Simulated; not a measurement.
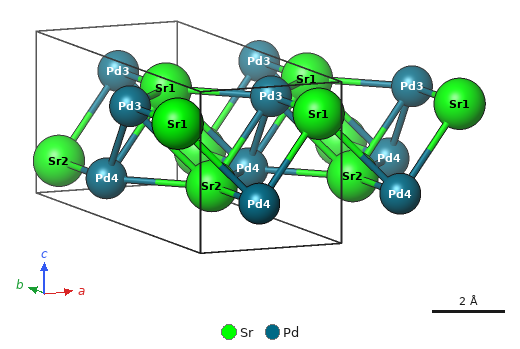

This is a crystal of SrPd (set up in Cmcm). A ball-and-stick model of the conventional cell (2 times the calculation's cell), repeated 2 × 1 × 1 with one cell outlined, seen slightly off an axis. Lengths and directions refer to the drawn axes.

All numbers below come from an electronic-structure code, DFT PBE, scalar-relativistic, plane waves, PAW. Settings: plane-wave cutoff 420 eV; k-point mesh 10 × 10 × 10; occupations gaussian; smearing width 0.1 eV; no spin polarisation.

The variant: The volume is changed by +3.0 %. The cell's shape and the atoms are relaxed at that volume.

> Predict the response.

Cell: a 4.279 → 4.326 Å (+1.1 %), b 11.399 → 11.515 Å (+1.0 %), c 4.551 → 4.590 Å (+0.9 %). Volume +3.0 %. The largest moves relative to the cell, 0.017 Å, are those of Pd3 and Pd4. Pd4 goes along −b. By element the largest moves are Pd 0.017 Å, Sr 0.009 Å. Among the bonded contacts that change: Pd–Sr 3.301 → 3.361 Å, Pd–Sr 3.216 → 3.229 to 3.251 Å, Pd–Pd 2.797 → 2.803 Å. The space group stays Cmcm (No. 63). The energy rises by 2.9 meV per atom. The pressure goes from 0.0 to −1.1 GPa. Both are metals.

Wall time of the runs with 4 atoms in the input: PBE fixed-volume relaxation, 2 min; PBE cell relaxation, 2.6 min. They ran on one thread of AMD EPYC 7R13 (Zen 3). The times give a sense of scale, and aren't a controlled comparison. The hosts were shared, so the times are rough. The program was a development build.
